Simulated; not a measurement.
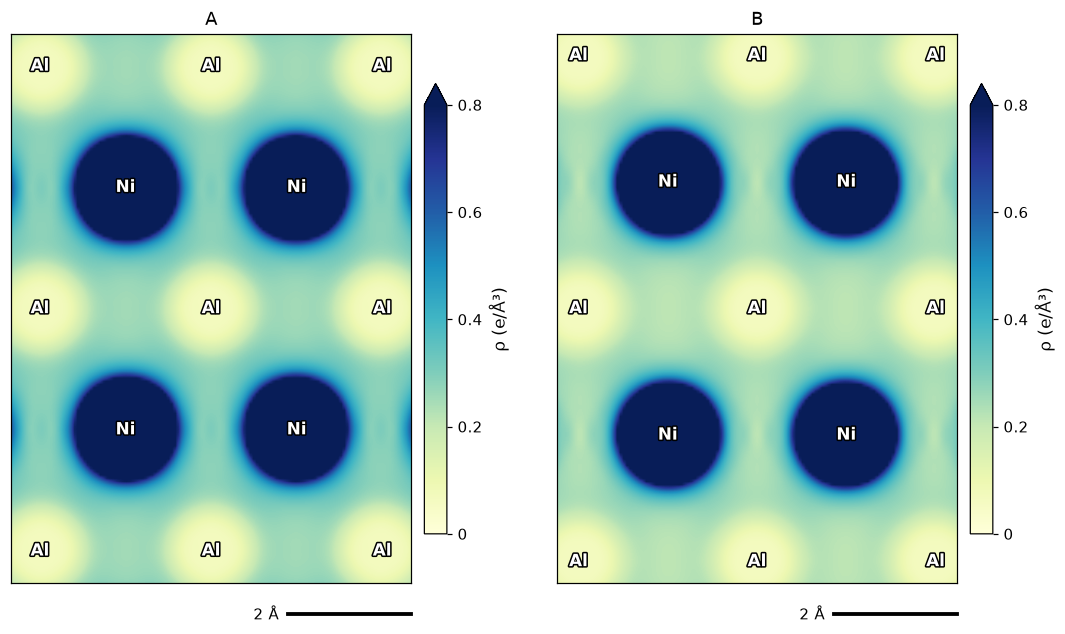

AlNi. The valence charge density (pseudo) of two cells that differ in size, on the (101̄) plane of each (indices in the axes of the calculation cell), at one length scale and on one colour scale; one has 10.7 and the other 12.1 Å³ an atom.

The calculation used DFT PBE, scalar-relativistic, plane waves, PAW.

Core electrons are frozen (PAW), and the valence fields are smoothed inside the atomic spheres.

> Which panel shows the smaller cell, and what does the compression change?

Panel A is the smaller cell, by 12 % in volume. From the larger cell to the smaller, Al–Ni goes from 2.51 to 2.40 Å, and the density at its midpoint from 0.29 to 0.35 e/Å³; the pressure goes from 0.0 to 27 GPa.

Of two timed runs behind this (inputs of 2 atoms), the shorter took 19 s of wall time and the longer 80 s, on one thread of Arm Neoverse V2 (where recorded). Some hosts were shared with other jobs. The program was a development build.
